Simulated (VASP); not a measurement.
**Geometry relaxation, with input and output: Ni2Si (part 2 of 3)**

Ni2Si (6 atoms in the cell); Kohn-Sham DFT of a periodic cell, PBEsol, VASP PAW PBE potentials, recommended, spin-polarised (VASP 6.6.1); cutoff 250 eV, 6×6×5 k-mesh, fermi-dirac of 0.05 eV, collinear spins. The structure derives from an entry of the Crystallography Open Database. Some settings of this run were made unusual or wrong on purpose.

Geometry of the input (Å; fractional positions):
```
3.8360  0.0000  0.0000
-1.9180  3.3221  0.0000
0.0000  0.0000  4.9480
Ni 0.6667  0.3333  0.7500
Ni 0.3333  0.6667  0.2500
Ni 0.0000  0.0000  0.5000
Ni 0.0000  0.0000  0.0000
Si 0.6667  0.3333  0.2500
Si 0.3333  0.6667  0.7500
```

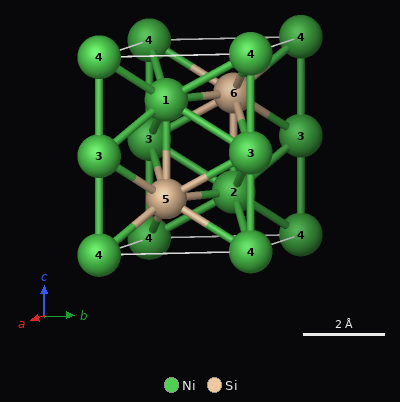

Figure 1. The input geometry (ball-and-stick view of the cell of the calculation, seen slightly off an axis; atoms are numbered from 1 in the order of the input).

## Parts of OUTCAR, continued
```
   k-points           NKPTS =     21   k-points in BZ     NKDIM =     21   number of bands    NBANDS=     30
   number of dos      NEDOS =    301   number of ions     NIONS =      6
   total plane-waves  NPLWV =   5120
   dimension x,y,z NGX =    16 NGY =   16 NGZ =   20
   dimension x,y,z NGXF=    24 NGYF=   24 NGZF=   28
   ions per type =               4   2
   NGX,Y,Z   is equivalent  to a cutoff of   6.93,  6.93,  6.72 a.u.
   NGXF,Y,Z  is equivalent  to a cutoff of  10.40, 10.40,  9.41 a.u.
 SYSTEM =  unknown system
   PREC   = low       normal or accurate (medium, high low for compatibility)
   ISTART =      0    job   : 0-new  1-cont  2-samecut
   ICHARG =      2    charge: 1-file 2-atom 10-const
   ISPIN  =      2    spin polarized calculation?
   LNONCOLLINEAR =      F non collinear calculations
   LSORBIT =      F    spin-orbit coupling
   LASPH  =      T    aspherical Exc in radial PAW
   ENCUT  =  250.0 eV  18.37 Ry    4.29 a.u.   4.95  4.95  6.38*2*pi/ulx,y,z
   NELM   =     90;   NELMIN=  2; NELMDL= -5     # of ELM steps
   EDIFF  = 0.1E-05   stopping-criterion for ELM
   LREAL  =      F    real-space projection
   EDIFFG = -.1E-01   stopping-criterion for IOM
   NSW    =     30    number of steps for IOM
   IBRION =      2    ionic relax: 0-MD 1-quasi-New 2-CG
   NFREE  =      1    steps in history (QN), initial steepest desc. (CG)
   ISIF   =      3    stress and relaxation
   ISYM   =      2    0-nonsym 1-usesym 2-fastsym
   POTIM  = 0.5000    time-step for ionic-motion
   TEBEG  =    0.0;   TEEND  =   0.0 temperature during run
   PSTRESS=    0.0 pullay stress
   NELECT =      48.0000    total number of electrons
   NUPDOWN=      -1.0000    fix difference up-down
   EMIN   =  10.00;   EMAX   =-10.00  energy-range for DOS
   EFERMI =   0.00;   METHOD = LEGACY
   ISMEAR =    -1;   SIGMA  =   0.05  broadening in eV -4-tet -1-fermi 0-gaus
   EFERMI_NEDOS =   21; number of points for ismear=-14 and -15
   IALGO  =     38    algorithm
   IMIX   =      4    mixing-type and parameters
     AMIX     =   0.40;   BMIX     =  1.00
     AMIX_MAG =   1.60;   BMIX_MAG =  1.00
  volume/ion in A,a.u.               =      10.51        70.92
  Fermi-wavevector in a.u.,A,eV,Ry     =   1.494799  2.824760 30.401176  2.234423
  Thomas-Fermi vector in A             =   2.607025
   LORBIT       =     11    0 simple, 1 ext, 2 COOP (PROOUT), +10 PAW based schemes
   GGA     = PS    functional components
   LHFCALC =     F    Hartree Fock is set to
   AEXX    =    0.0000 exact exchange contribution
   IVDW    =     0    specifies the selected vdW correction
   LEPSILON=     F    determine dielectric tensor
   LRPA    =     F    only Hartree local field effects (RPA)
 conjugate gradient relaxation of ions
 spin polarized calculation
  energy-cutoff  :      250.00
  volume of cell :       63.05
 maximum number of plane-waves:       579
   NGX =  9   NGY =  9   NGZ = 13

--------------------------------------- Ionic step        1  -------------------------------------------

 number of electron      48.0000989 magnetization      -0.0487081

 number of electron      48.0000991 magnetization       0.0011121

 Free energy of the ion-electron system (eV)
  ---------------------------------------------------
  ext. energy  EPLUGINS =         0.00000000
  ---------------------------------------------------
  free energy    TOTEN  =       -39.47119919 eV

  energy without entropy =      -39.44737852  energy(sigma->0) =      -39.45928885

------------------------ aborting loop because EDIFF is reached ----------------------------------------

  FORCE on cell =-STRESS in cart. coord.  units (eV):
  Direction    XX          YY          ZZ          XY          YZ          ZX
  --------------------------------------------------------------------------------------
  -------------------------------------------------------------------------------------
  Total       -1.4226217     -1.4226217     -3.3010597      0.0000000      0.0000000      0.0000000
  in kB      -36.1478527    -36.1478527    -83.8776862      0.0000000      0.0000000      0.0000000
  external PRESSURE =     -52.0577972 kB  Pullay stress =       0.0000000 kB

 VOLUME and BASIS-vectors are now :
 -----------------------------------------------------------------------------
  energy-cutoff  :      250.00
  volume of cell :       63.05
      direct lattice vectors                 reciprocal lattice vectors
     3.836000000  0.000000000  0.000000000     0.260688217  0.150508412  0.000000000
    -1.918000000  3.322073449  0.000000000     0.000000000  0.301016824  0.000000000
     0.000000000  0.000000000  4.948000000     0.000000000  0.000000000  0.202101859

 POSITION                                       TOTAL-FORCE (eV/Angst)
 -----------------------------------------------------------------------------------
      1.91800      1.10736      3.71100        -0.000000     -0.000000      0.000000
     -0.00000      2.21472      1.23700         0.000000     -0.000000      0.000000
      0.00000      0.00000      2.47400         0.000000      0.000000      0.000000
      0.00000      0.00000      0.00000         0.000000      0.000000      0.000000
      1.91800      1.10736      1.23700        -0.000000      0.000000      0.000000
     -0.00000      2.21472      3.71100         0.000000     -0.000000      0.000000
 -----------------------------------------------------------------------------------
    total drift:                                0.000000     -0.000000      0.000000

  FREE ENERGIE OF THE ION-ELECTRON SYSTEM (eV)
  ---------------------------------------------------
  free  energy   TOTEN  =       -39.4711991915 eV

  energy  without entropy=      -39.4473785167  energy(sigma->0) =      -39.45928885

--------------------------------------- Ionic step        2  -------------------------------------------

 number of electron      48.0001191 magnetization      -0.0000024

 number of electron      48.0001191 magnetization       0.0000043

------------------------ aborting loop because EDIFF is reached ----------------------------------------

  FORCE on cell =-STRESS in cart. coord.  units (eV):
  Direction    XX          YY          ZZ          XY          YZ          ZX
  --------------------------------------------------------------------------------------
  -------------------------------------------------------------------------------------
  Total        4.0614680      4.0614680      3.6181239      0.0000000      0.0000000      0.0000000
  in kB      108.4804527    108.4804527     96.6388807      0.0000000      0.0000000      0.0000000
  external PRESSURE =     104.5332620 kB  Pullay stress =       0.0000000 kB

 VOLUME and BASIS-vectors are now :
 -----------------------------------------------------------------------------
  energy-cutoff  :      250.00
  volume of cell :       59.98
      direct lattice vectors                 reciprocal lattice vectors
     3.792121883  0.000000000  0.000000000     0.263704604  0.152249924 -0.000000000
    -1.896060942  3.284073885 -0.000000000    -0.000000000  0.304499848  0.000000000
     0.000000000  0.000000000  4.816670282    -0.000000000  0.000000000  0.207612301

 POSITION                                       TOTAL-FORCE (eV/Angst)
 -----------------------------------------------------------------------------------
      1.89606      1.09469      3.61250         0.000000     -0.000000      0.000000
     -0.00000      2.18938      1.20417         0.000000      0.000000      0.000000
      0.00000      0.00000      2.40834         0.000000      0.000000      0.000000
      0.00000      0.00000     -0.00000         0.000000      0.000000      0.000000
      1.89606      1.09469      1.20417        -0.000000     -0.000000      0.000000
     -0.00000      2.18938      3.61250         0.000000      0.000000      0.000000
 -----------------------------------------------------------------------------------
    total drift:                                0.000000     -0.000000      0.000000

  FREE ENERGIE OF THE ION-ELECTRON SYSTEM (eV)
  ---------------------------------------------------
  free  energy   TOTEN  =       -39.4395407266 eV

  energy  without entropy=      -39.4171135946  energy(sigma->0) =      -39.42832716

--------------------------------------- Ionic step        3  -------------------------------------------

 number of electron      48.0001127 magnetization      -0.0000008

 number of electron      48.0001127 magnetization       0.0000007

------------------------ aborting loop because EDIFF is reached ----------------------------------------

  FORCE on cell =-STRESS in cart. coord.  units (eV):
  Direction    XX          YY          ZZ          XY          YZ          ZX
  --------------------------------------------------------------------------------------
  -------------------------------------------------------------------------------------
  Total        0.7130536      0.7130536     -0.6140391      0.0000000      0.0000000      0.0000000
  in kB       18.4827330     18.4827330    -15.9162231      0.0000000      0.0000000      0.0000000
  external PRESSURE =       7.0164143 kB  Pullay stress =       0.0000000 kB

 VOLUME and BASIS-vectors are now :
 -----------------------------------------------------------------------------
  energy-cutoff  :      250.00
  volume of cell :       61.81
      direct lattice vectors                 reciprocal lattice vectors
     3.818383445  0.000000000  0.000000000     0.261890932  0.151202800 -0.000000000
    -1.909191722  3.306817065 -0.000000000    -0.000000000  0.302405600  0.000000000
     0.000000000  0.000000000  4.895272641    -0.000000000  0.000000000  0.204278714

 POSITION                                       TOTAL-FORCE (eV/Angst)
 -----------------------------------------------------------------------------------
      1.90919      1.10227      3.67145        -0.000000     -0.000000      0.000000
     -0.00000      2.20454      1.22382        -0.000000     -0.000000      0.000000
      0.00000      0.00000      2.44764        -0.000000     -0.000000      0.000000
      0.00000      0.00000      4.89527        -0.000000     -0.000000      0.000000
      1.90919      1.10227      1.22382         0.000000      0.000000      0.000000
     -0.00000      2.20454      3.67145        -0.000000     -0.000000      0.000000
 -----------------------------------------------------------------------------------
    total drift:                                0.000000     -0.000000      0.000000

  FREE ENERGIE OF THE ION-ELECTRON SYSTEM (eV)
  ---------------------------------------------------
  free  energy   TOTEN  =       -39.4963368725 eV

  energy  without entropy=      -39.4730700903  energy(sigma->0) =      -39.48470348

--------------------------------------- Ionic step        4  -------------------------------------------

 number of electron      48.0000166 magnetization      -0.0000000

 number of electron      48.0000166 magnetization       0.0000002

------------------------ aborting loop because EDIFF is reached ----------------------------------------

  FORCE on cell =-STRESS in cart. coord.  units (eV):
  Direction    XX          YY          ZZ          XY          YZ          ZX
  --------------------------------------------------------------------------------------
  -------------------------------------------------------------------------------------
  Total       -0.1835858     -0.1835858      0.1581627      0.0000000      0.0000000      0.0000000
  in kB       -4.7508126     -4.7508126      4.0929174      0.0000000      0.0000000      0.0000000
  external PRESSURE =      -1.8029026 kB  Pullay stress =       0.0000000 kB

 VOLUME and BASIS-vectors are now :
 -----------------------------------------------------------------------------
  energy-cutoff  :      250.00
  volume of cell :       61.91
      direct lattice vectors                 reciprocal lattice vectors
     3.834063849 -0.000000000  0.000000000     0.260819861  0.150584417 -0.000000000
    -1.917031925  3.320396693 -0.000000000     0.000000000  0.301168834  0.000000000
     0.000000000 -0.000000000  4.863314699    -0.000000000  0.000000000  0.205621076

 POSITION                                       TOTAL-FORCE (eV/Angst)
 -----------------------------------------------------------------------------------
      1.91703      1.10680      3.64749        -0.000000     -0.000000      0.000000
     -0.00000      2.21360      1.21583        -0.000000      0.000000     -0.000000
      1.91703      3.32040      2.43166        -0.000000      0.000000      0.000000
      1.91703      3.32040     -0.00000        -0.000000      0.000000      0.000000
      1.91703      1.10680      1.21583         0.000000      0.000000     -0.000000
     -0.00000      2.21360      3.64749        -0.000000     -0.000000      0.000000
 -----------------------------------------------------------------------------------
    total drift:                                0.000000     -0.000000      0.000000

  FREE ENERGIE OF THE ION-ELECTRON SYSTEM (eV)
  ---------------------------------------------------
  free  energy   TOTEN  =       -39.5000522369 eV

  energy  without entropy=      -39.4768417780  energy(sigma->0) =      -39.48844701

--------------------------------------- Ionic step        5  -------------------------------------------

 number of electron      48.0000355 magnetization       0.0000000

 number of electron      48.0000355 magnetization      -0.0000001

 Free energy of the ion-electron system (eV)
  ---------------------------------------------------
  ext. energy  EPLUGINS =         0.00000000
  ---------------------------------------------------
  free energy    TOTEN  =       -39.50031111 eV

  energy without entropy =      -39.47708849  energy(sigma->0) =      -39.48869980

 E-fermi :  11.8206     XC(G=0): -13.3763     alpha+bet :-19.3261

 val. band max:       11.7955889952   @ k =   0.3333   0.1667   0.4000
 cond. band min:      11.8695112851   @ k =   0.1667   0.1667   0.4000
 fundamental gap:      0.0739222899
 Fermi energy:        11.8205855583

 spin component 1

 k-point     1 :       0.0000    0.0000    0.0000
  band No.  band energies     occupation
      1      -1.1912      1.00000
      2       3.4405      1.00000
      3       5.0763      1.00000
      4       6.4591      1.00000
      5       6.4591      1.00000
      6       7.6721      1.00000
      7       7.6722      1.00000
      8       7.7203      1.00000
      9       7.8231      1.00000
     10       7.8232      1.00000
     11       8.3872      1.00000
     12       8.3873      1.00000
     13       9.7006      1.00000
     14       9.7007      1.00000
     15       9.8434      1.00000
     16      10.3815      1.00000
     17      10.3817      1.00000
     18      10.3993      1.00000
     19      10.3993      1.00000
     20      10.5133      1.00000
     21      11.1811      1.00000
     22      11.1812      1.00000
     23      11.9946      0.02986
     24      14.6571      0.00000
     25      14.6572      0.00000
     26      14.7618      0.00000
     27      14.8372      0.00000
     28      14.8374      0.00000
     29      15.2473      0.00000
     30      16.2912      0.00000
```

Cost: the PBEsol cell relaxation behind this (6 atoms in its input) took 59 s of wall time on one MPI rank of AMD EPYC 9R45 (Zen 5). Launch command: `mpirun -np 1 vasp_std > vasp.out`. The host was shared with other jobs, which can slow a run.
